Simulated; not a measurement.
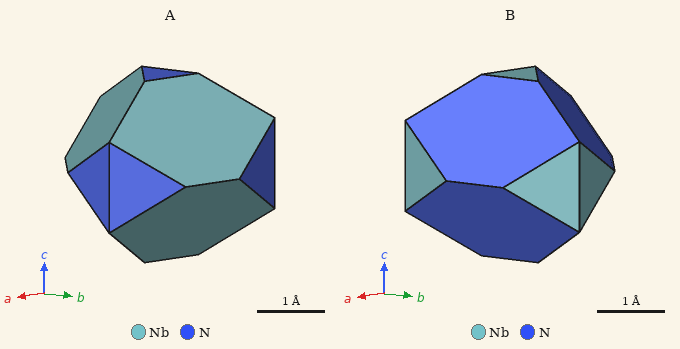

Computed Voronoi cells of the 2 sites of this structure, drawn to one scale and in one orientation; each face has the colour of the neighbour behind it.

NbN, space group P-6m2 (No. 187), a = 2.940 Å, b = 2.940 Å, c = 2.790 Å, α = 90.00°, β = 90.00°, γ = 120.00°

```
site  Wyckoff       x       y       z
  Nb       1b  0.0000  0.0000  0.5000
   N       1e  0.6667  0.3333  0.0000
```

Source: a calculation's input that goes back to an entry of the Crystallography Open Database (an earlier step may have relaxed or displaced it).

**Which cell belongs to which site?**

A is N (14 faces above 1 % of the solid angle, 10.4 Å³, mostly facing Nb); B is Nb (14 faces above 1 % of the solid angle, 10.4 Å³, mostly facing N).

Timing: the PBEsol single point behind this (2 atoms in its input) took 8.2 s on one thread (processor not recorded). The program was a development build.
